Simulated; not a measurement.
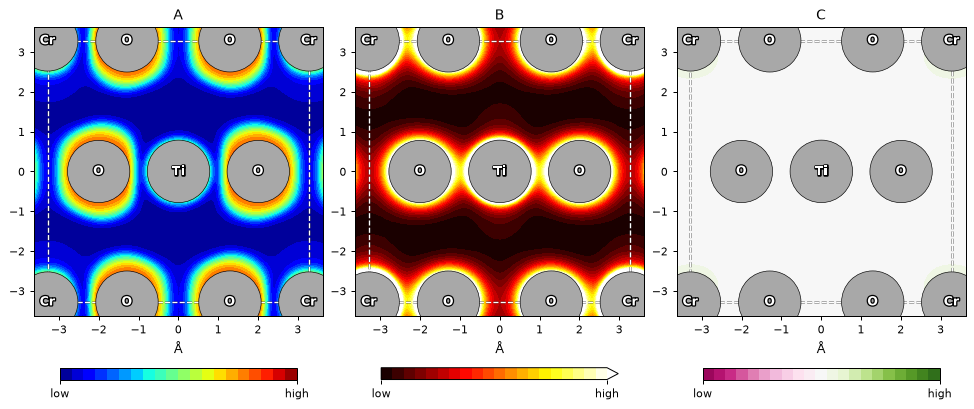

Ti$_{7}$CrO$_{16}$ (cell with a defect): 3 fields on the (001) plane of the calculation cell, with unlabelled colour scales. Grey discs cover the atomic cores.

Hubbard U of 3.7 eV on Cr d and 4 eV on Ti d only; spin-polarised.

Level of theory: DFT PBE+U, scalar-relativistic, plane waves, PAW.

```
Cr Ti O
1.0
     4.64035   -4.64035    0.00000
     4.64035    4.64035    0.00000
    -4.64035    0.00000    6.01223
Cr Ti O
1 7 16
Direct
  0.99976 0.50003 0.00153
  0.24923 0.75232 0.49933
  0.50055 0.00055 0.00158
  0.75098 0.24887 0.50378
  0.12419 0.11893 0.24920
  0.37469 0.37838 0.75155
  0.62459 0.62247 0.25018
  0.87582 0.88094 0.75234
  0.12679 0.82361 0.25456
  0.37452 0.06929 0.74973
  0.62498 0.31842 0.25059
  0.88074 0.56916 0.76192
  0.30326 0.49999 0.00149
  0.55597 0.74529 0.50183
  0.80575 0.99993 0.00144
  0.05558 0.25474 0.50099
  0.69733 0.50019 0.00143
  0.94498 0.74535 0.50176
  0.19474 0.00006 0.00149
  0.44455 0.25487 0.50106
  0.11980 0.43065 0.24061
  0.37563 0.68184 0.75248
  0.62598 0.93091 0.25317
  0.87351 0.17652 0.74841
```

Match the panels to the quantities (electron localisation function, spin density and valence pseudo-density).

Answer. Panel A: electron localisation function. Panel B: valence pseudo-density. Panel C: spin density (confined to the magnetic sites and close to zero elsewhere). From the grid: Cr–O (1.98 Å): ρ at the midpoint is about 0.62 e/Å³; the ELF peaks at about 0.85 in the valence shell of O, 0.6 Å from its nucleus, and is about 0.20 at the midpoint: no localised pair shows between them. Ti–O (2.00 Å): ρ is about 0.62 e/Å³ halfway; the ELF peaks at about 0.85 in the valence shell of O, 0.6 Å from its nucleus, and is about 0.20 at the midpoint; no localised pair shows between them.

Run time: the PBE+U relaxation behind this (24 atoms in its input) needed 3.6 min of wall time on 4 threads of Arm Neoverse V1, with a peak memory of 1.5 GiB. Launch command: `dft run input.yaml --threads 4 --pin off --max-ram 10240MiB --backend cpu --events-out ev --progress --plain --runs-dir out`. The host was shared with other jobs. The program was a development build.
